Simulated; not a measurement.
# Field-gradient calculation, with input and output: PbSe

System: PbSe (Fm-3m, 2 atoms in the cell).
Method: DFT, PBEsol, PAW with the program's default frozen-core files, scalar-relativistic, no spin polarisation.

The structure derives from an entry of the Crystallography Open Database. Its volume is 1.06 times that of the source entry. It belongs to a series of runs on one base structure; here: volume scaled by 1.06, PAW files.

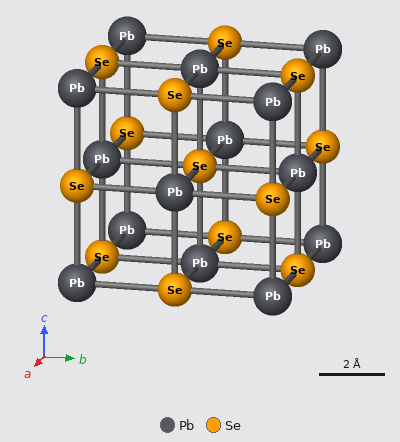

Fig. 1: The structure as given in the input (ball-and-stick view of the cell 4 times as large as that of the calculation, set on its symmetry axes, seen slightly off an axis). Near neighbours in the crystal (not all of them lie inside the picture): Pb has 6 Se at 3.12 Å; Se has 6 Pb at 3.12 Å.

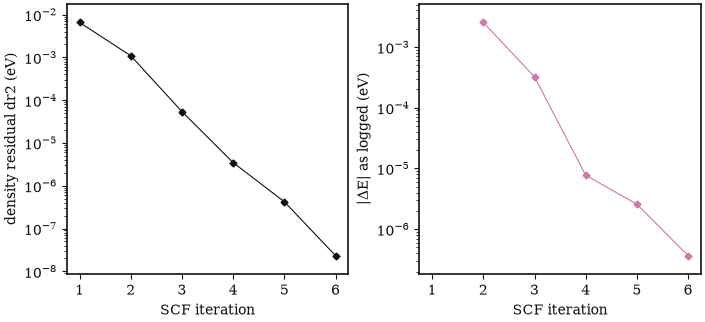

Fig. 2: Convergence of the self-consistent field: density residual dr2 and size of the energy change against the SCF iteration. The residual falls at every step.

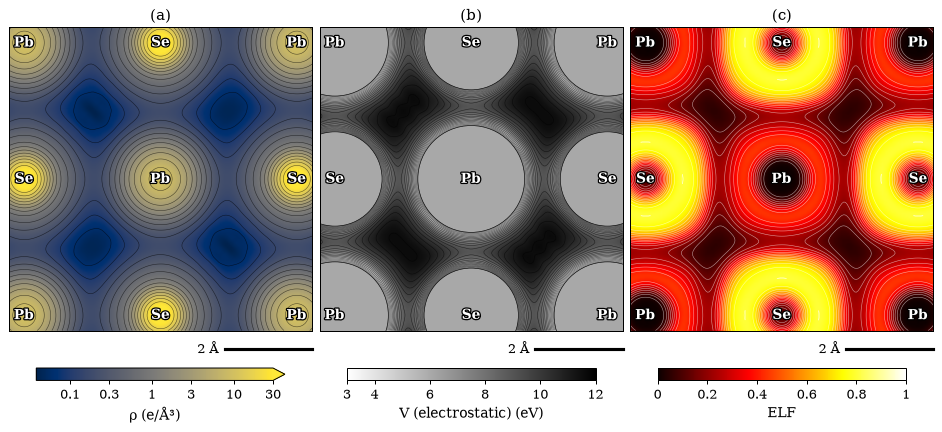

Fig. 3: (a) valence charge density (pseudo); (b) electrostatic potential energy of an electron; (c) ELF on the (100) plane of the conventional cell. Grey discs, where drawn, cover atomic cores. The section cuts through Pb and Se sites. Pb–Se (3.12 Å): ρ is about 0.19 e/Å³ halfway; the ELF peaks at about 0.80 in the valence shell of Se, 0.9 Å from its nucleus, and drops to about 0.25 between the two atoms. Away from the nuclei the density in this plane falls to 0.04 e/Å³ at its lowest. Outside the cores the potential energy rises away from the atoms and is highest about 2.2 Å from the nearest atoms; outside the discs it spans about 8 eV, and its zero is arbitrary. The plotted fields are those of the smooth pseudo-waves, so they aren't physical inside the PAW spheres.

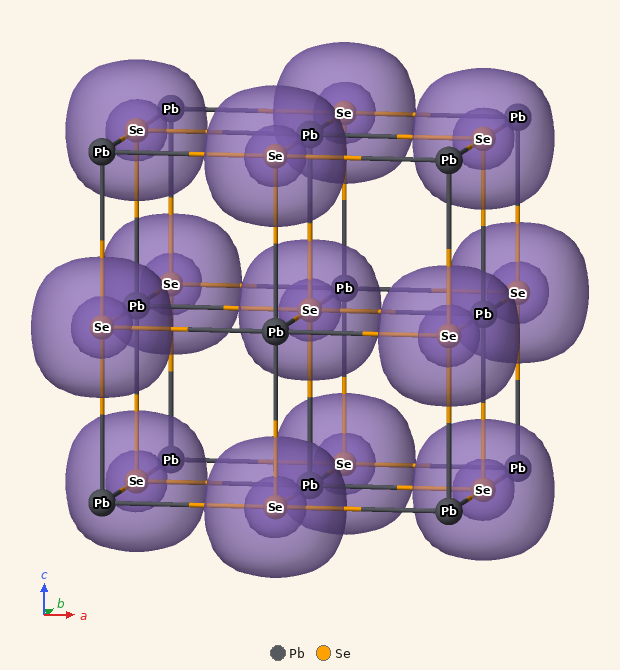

Fig. 4: Isosurface of the electron localisation function at 0.65 (purple), seen slightly off an axis. Only the valence region is drawn (cores and ρ < 0.01 e/Å³ removed). Sticks mark near contacts. The outline is the cell set on symmetry axes. Along the contacts the grid gives the following. Pb–Se (3.12 Å): the ELF peaks at about 0.80 in the valence shell of Se, 0.9 Å from its nucleus, and drops to about 0.25 between the two atoms.

These pictures come from the run below.

The input:
```yaml
crystal:
  lattice:
    - [0.0, 3.1222074042, 3.1222074042]
    - [3.1222074042, 0.0, 3.1222074042]
    - [3.1222074042, 3.1222074042, 0.0]
  atoms:
    - { symbol: Pb, position: [0.0, 0.0, 0.0] }
    - { symbol: Se, position: [0.5, 0.5, 0.5] }
kpoints:
  mp_grid: { grid: [9, 9, 9] }
scf:
  occupations: { method: fermi_dirac, width: 0.01 }
hamiltonian:
  xc: pbesol
  pseudopotentials: { kind: paw }
output:
  forces: true
  stress: true
  eigenvalues: true
  efg: { contact_densities: true }
  write_density: true
  write_potential: true
  elf: true
  volumetric_format: npy
```

Run as:
```bash
dft run input.yaml --threads 1 --pin off --max-ram 3072MiB --backend cpu --events-out ev --progress --plain --runs-dir out
```

Log:
```
Pb: output.efg is read without spin–orbit coupling, which moves field gradients at and beside such atoms by some per cent and up to a factor of two; PAW files take it under magnetization.noncollinear and magnetization.spin_orbit
Engine: dft, aarch64-unknown-linux-gnu
Pseudopotentials: kind: paw
Pseudopotential: Pb, paw, valence charge 14, recommended cutoff 420 eV (normal), Pb.paw
Pseudopotential: Se, paw, valence charge 16, recommended cutoff 420 eV (normal), Se.paw
Functional definition: PBEsol
  exchange = pbesol_x
  correlation = pbesol_c
Crystal: 2 atoms, lattice volume = 60.872 Å³
Basis set: ecut = 420 eV, 1243 PW (Γ), exchange–correlation on 60×60×60 points (8 copies of the dense FFT grid, shifted against one another)
Bands: 19, of which v1, the nominal top of the filled ones, is band 15 counted from 1 (14 counted from 0)
Symmetry: 48 space group operations
Space group: Fm-3m (ITA 225), of the structure as read, at distance tolerance 3.9e-5 Å
k-points: 35 of 729
Non-local potential: Pb, projectors of the file, l = 0: 2, l = 1: 2, l = 2: 2, l = 3: 2
Non-local potential: Se, projectors of the file, l = 0: 2, l = 1: 2, l = 2: 3, l = 3: 1
PAW form: soft (Blöchl's): semilocal exchange-correlation on the pseudo side does not see the compensation charge
PAW frozen core: Pb, regenerated for the run's functional, and the local potential with it (the file was generated under x = pbe(κ = 0.804, μ = 0.2195149727645171), c = pbe(β = 0.06672455060314922))
PAW frozen core: Se, regenerated for the run's functional, and the local potential with it (the file was generated under x = pbe(κ = 0.804, μ = 0.2195149727645171), c = pbe(β = 0.06672455060314922))
PAW one-centre angular grid: Pb, 590 points (default); XC on 64 Gauss nodes
PAW one-centre angular grid: Se, 590 points (default); XC on 64 Gauss nodes
Initial density: superposition of atomic densities (neutral atoms: chi_scale 0, normalization atom), corrected by the library's trained network
Initial wavefunctions: pseudopotential atomic-orbital guess
Functional: x = pbesol(κ = 0.804, μ = 0.12345679012345678), c = pbesol(β = 0.046)
SCF iter   1: F=—  HF=-17180.175753 eV  |F-HF|=—  |Δ(HF+E_count)|=         —  Δρ=2.32e-3  dr2=6.55e-3  ethr=1.77e-3  ⟨swp⟩=6.6  Hψ=3170  notcnv=0
preconditioner: auto → none  [insulator: Δε(μ)=0.697 eV  Ē_g=15.024 eV  σ=0.010 eV  W_gap=1.00  n_scr=14 (ndim 8)  ℏωp=21.3 eV  f_vac=0.029  D(μ)=0.00/eV (n_scr^D=0)  ε∞_Penn≈3.0]
SCF iter   2: F=—  HF=-17180.173215 eV  |F-HF|=—  |Δ(HF+E_count)|=   2.54e-3  Δρ=1.17e-3  dr2=1.09e-3  ethr=2.18e-5  ⟨swp⟩=3.0  Hψ=1337  notcnv=0
SCF iter   3: F=—  HF=-17180.172892 eV  |F-HF|=—  |Δ(HF+E_count)|=   3.23e-4  Δρ=3.40e-4  dr2=5.40e-5  ethr=3.63e-6  ⟨swp⟩=3.2  Hψ=1338  notcnv=0
SCF iter   4: F=—  HF=-17180.172900 eV  |F-HF|=—  |Δ(HF+E_count)|=   7.72e-6  Δρ=1.08e-4  dr2=3.47e-6  ethr=1.80e-7  ⟨swp⟩=2.8  Hψ=1168  notcnv=0
SCF iter   5: F=—  HF=-17180.172902 eV  |F-HF|=—  |Δ(HF+E_count)|=   2.57e-6  Δρ=2.75e-5  dr2=4.22e-7  ethr=1.16e-8  ⟨swp⟩=2.0  Hψ=1190  notcnv=0
SCF iter   6: F=-17180.172902 eV  HF=-17180.172902 eV  |F-HF|=3.23e-8  |Δ(HF+E_count)|=   3.65e-7  Δρ=6.35e-6  dr2=2.32e-8  ethr=3.33e-10  ⟨swp⟩=9.1  Hψ=5148  notcnv=0
SCF 1 converged in 6 iterations: F = -17180.172902 eV  dr2 = 2.32e-8
  Residual-converged pass: ⟨swp⟩=1.1  Hψ=807  notcnv=0  max |occ|·‖R‖ = 7.0e-9 eV (tolerance 1.0e-8 eV)  dr2=2.32e-8  dr2_onsite=2.11e-8  max |Δocc| = 1.2e-25
  greatest PAW one-centre occupation: 1.000 electrons in one spin orbital (limit 2), on the Se atom at site 1 (counted from 0), in its partial waves of l = 2
SCF converged after 6 iterations
Free energy (F): -17180.172902 eV
Harris-Foulkes:  -17180.172902 eV  (|F-HF|=3.23e-8)
Internal energy: -17180.172902 eV  (E = F + TS)
E sigma→0 (E₀):  -17180.172902 eV
Fermi energy:    8.098841 eV
--- Per-component energies (eV) ---
  E_band       = -452.240629
  E_kinetic    = 404.222933
  E_local      = -3626.456823  (includes V_loc(G=0)·N_el)
  E_nonlocal   = -240.695317
  E_hartree    = 1677.435264
  E_xc         = -322.015667
  E_vxc        = -230.209085  (∫ρ·V_xc dr)
  E_paw        = -12121.404794  (= ΣΔE_a)
  E_vpaw       = -113.981234  (= ΣTr[D̂ρ^β])
  E_aug_tail   = -0.000590  (compensation charges beyond the density's cutoff)
  E_ewald      = -2952.328474
  E_core_change = 1.070567  (= ΣΔE_core)
  E_smearing   = -0.000000  (= −TS)
  E_closure    = 0.000000  (closes the sum)
  Σ components = -17180.172902   (vs F -17180.172902, Δ=0.00e0)
--- Forces (eV/Å), atoms counted from 1 ---
  atom   1  Pb    -0.00000000     0.00000000    -0.00000000
  atom   2  Se     0.00000000    -0.00000000    -0.00000000
  max |Σ_I F_I| component: 1.00e-30 eV/Å
--- Stress (GPa, compression-positive) ---
       -3.184280       0.000000      -0.000000
       -0.000000      -3.184280      -0.000000
       -0.000000       0.000000      -3.184280
  P = ⅓ Tr σ = -3.1843 GPa (-31.843 kbar)
--- PAW observables at the nuclei: V_zz in 10²¹ V/m², potentials from the cell's mean, atoms counted from 1 ---
  atom   1  Pb V_zz =    -0.000000   η = 0.0000   by run symmetry: forbidden
            electrostatic potential = -17477.235353 V   contact ρ = 16511960.062115 e/Å³
  atom   2  Se V_zz =    -0.000000   η = 0.0000   by run symmetry: forbidden
            electrostatic potential = -4711.705860 V   contact ρ = 262402.061640 e/Å³
--- Band table (eV; the first three rows and the last of 35) ---
  k-point 0: bands = ["-39.1310", "-39.1310", "-39.1291", "-39.1291", "-39.1291", "-8.7475", "-8.7475", "-8.7475", "-8.7437", "-8.7437", "-5.1980", "1.5108", "6.3154", "6.3154", "6.3154", "12.4708", "12.4708", "12.4708", "14.5009"]
  k-point 1: bands = ["-39.1310", "-39.1310", "-39.1291", "-39.1291", "-39.1291", "-8.7472", "-8.7472", "-8.7471", "-8.7431", "-8.7431", "-5.1136", "1.2574", "6.3446", "6.3446", "6.4848", "11.6292", "11.9755", "11.9755", "14.3010"]
  k-point 2: bands = ["-39.1310", "-39.1310", "-39.1291", "-39.1291", "-39.1291", "-8.7522", "-8.7522", "-8.7460", "-8.7358", "-8.7358", "-4.8784", "0.6465", "6.4313", "6.4313", "6.8677", "10.3359", "11.0578", "11.0578", "14.3285"]
  k-point 34: bands = ["-39.1310", "-39.1310", "-39.1290", "-39.1290", "-39.1290", "-8.8088", "-8.7440", "-8.7415", "-8.7321", "-8.7127", "-3.9666", "0.0664", "4.1664", "4.2802", "7.1505", "9.8753", "12.5936", "12.7385", "15.0346"]
```

File rho_z.tsv:
```
# z_ang	rho[e/angstrom^3]
# format = dft-planar-average/11
# lattice	0.000000000	3.122207404	3.122207404
# lattice	3.122207404	0.000000000	3.122207404
# lattice	3.122207404	3.122207404	0.000000000
# sites	2
# site	82	0.000000000	0.000000000	0.000000000
# site	34	3.122207404	3.122207404	3.122207404
0.000000	6.839447e-1
0.147182	6.583881e-1
0.294365	5.900879e-1
0.441547	4.982674e-1
0.588729	4.034261e-1
0.735911	3.210840e-1
0.883094	2.607103e-1
1.030276	2.258753e-1
1.177458	2.142035e-1
1.324640	2.256079e-1
1.471823	2.697243e-1
1.619005	3.677032e-1
1.766187	5.474128e-1
1.913369	8.085041e-1
2.060552	1.068763e0
2.207734	1.181741e0
2.354916	1.068763e0
2.502099	8.085041e-1
2.649281	5.474128e-1
2.796463	3.677032e-1
2.943645	2.697243e-1
3.090828	2.256079e-1
3.238010	2.142035e-1
3.385192	2.258753e-1
3.532374	2.607103e-1
3.679557	3.210840e-1
3.826739	4.034261e-1
3.973921	4.982674e-1
4.121104	5.900879e-1
4.268286	6.583881e-1
```

Key numbers:

| quantity | value |
| --- | --- |
| outcome | converged |
| space group (tolerance 0.01 Å) | Fm-3m (225) |
| electrons treated | 30 |
| free energy | −17180.1729 eV |
| Fermi energy | 8.099 eV |
| gap on the k-point mesh | 0.72 eV |
| pressure | −3.18 GPa |
| field gradient V_zz (10²¹ V/m²) | zero at all sites |
| largest force (length of the vector) | under 0.001 eV/Å |
| hardware | 1 thread of Arm Neoverse V2, 24 GiB of memory available, shared host |
| wall time | 4.6 s |
| peak memory | 0.42 GiB |

Notes:

Warnings of the run: the field gradients leave out spin–orbit coupling. Spin–orbit coupling is left out, which matters for Pb.
